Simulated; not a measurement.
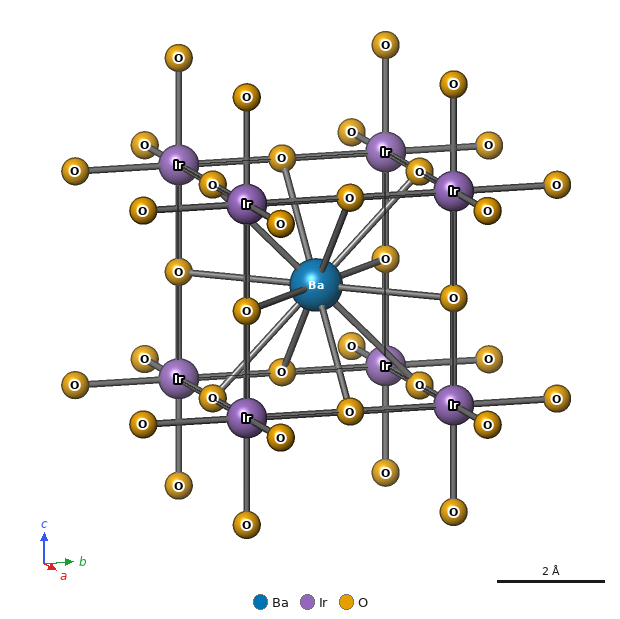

A ball-and-stick rendering, viewed slightly off an axis. One conventional unit cell is outlined, and atoms on its boundary appear in each equivalent place. Some atoms of the next cells are drawn as well.

Treated as bonds: Ba–O up to 3.65 Å, Ir–O up to 2.58 Å (cut-off distances).

The composition is BaIrO3.

Structure type?

Answer. Cubic perovskite.

Describe the environment of the Ba atoms.

Answer. Each Ba has twelve O in a cuboctahedral arrangement at about 2.9 Å.

Is the bonded network molecular, chain-like, layered or three-dimensional?

Answer. The bonds build a three-dimensional framework.

The structure was taken from a structure as deposited in the Crystallography Open Database. Earlier steps of the study may have refined or changed the cell and positions. It was set up as input for a calculation with the program.

The PBE single point behind this (5 atoms in its input) lasted 5.3 s of wall time on one thread (processor not recorded). Launch command: `dft run input.yaml --threads 1 --pin off --max-ram 1331MiB --backend cpu --events-out ev --progress --plain --runs-dir out`. The program was a development build.
